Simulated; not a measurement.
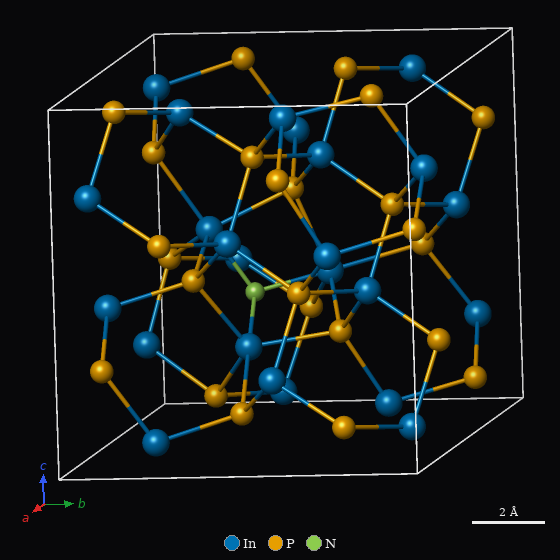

This ball-and-stick model is shown slightly off an axis. Lines trace the edges of the supercell. The host is InP, in a cell of 48 sites, and the cell carries a charge of -1.

What kind of defect was put in?

Answer. An interstitial nitrogen atom. It is bonded to three In in a trigonal pyramidal arrangement at about 2.2 Å.

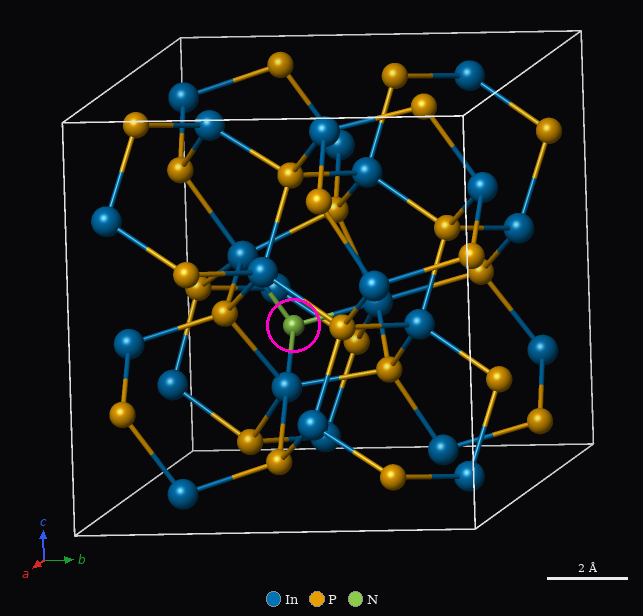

The same cell with a ring at the defect's site.

The atoms were relaxed in the host's cell with DFT PBE, scalar-relativistic, plane waves, PAW.

The PBE relaxation behind this took 2.3 min of wall time on 4 threads of Intel Xeon at 2.5 GHz (Skylake/Cascade Lake). Shared machine; development build.
